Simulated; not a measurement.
```cif
data_structure
_symmetry_space_group_name_H-M 'P 1'
_symmetry_Int_Tables_number 1
_cell_length_a 12.1104
_cell_length_b 3.4629
_cell_length_c 3.4629
_cell_angle_alpha 90.000
_cell_angle_beta 104.311
_cell_angle_gamma 90.000
_cell_volume 140.72
loop_
_atom_site_label
_atom_site_type_symbol
_atom_site_fract_x
_atom_site_fract_y
_atom_site_fract_z
_atom_site_occupancy
Ta1 Ta 0.24976 0.50000 0.25591 1
Ta2 Ta 0.00000 0.50000 0.48695 1
Ta3 Ta 0.74976 0.00000 0.25591 1
Ta4 Ta 0.50000 0.00000 0.48695 1
As1 As 0.16746 0.00000 0.67921 1
As2 As 0.91758 0.00000 0.91274 1
As3 As 0.66746 0.50000 0.67921 1
As4 As 0.41758 0.50000 0.91274 1
```

Space group Cm; a cell that goes back to a database of computed crystals (as listed there, or changed since), not necessarily the ambient phase.

The calculation used DFT PBE, scalar-relativistic, plane waves, PAW.

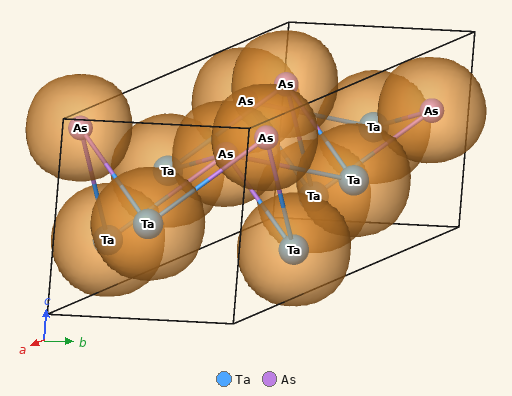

TaAs. Isosurface of the valence charge density (pseudo) at 0.6 e/Å³ (orange), seen slightly off an axis. Sticks mark near contacts.

In a PAW calculation such maps are meaningful between the atoms, not at the nuclei.

What does this surface tell about the bonding?

Answer. At this value the density breaks into separate islands; it holds about 75 % of the electrons treated as valence (semicore included). It bridges none of the near contacts. It is pinched off along the sampled Ta–As (2.60 Å) and Ta–As (2.64 Å) contacts. On the grid the lowest density along these lines, outside the cores, is 0.43 e/Å³ (Ta–As, 2.60 Å) and 0.4 e/Å³ (Ta–As, 2.64 Å).

Run time: the PBE relaxation behind this (8 atoms in its input) needed 4.2 min of wall time on one thread of Intel Xeon 6975P-C (Granite Rapids), with a peak memory of 1.1 GiB. Launch command: `dft run input.yaml --threads 1 --pin off --max-ram 2560MiB --backend cpu --events-out ev --progress --plain --runs-dir out`. The host was shared, and the program was a development build.
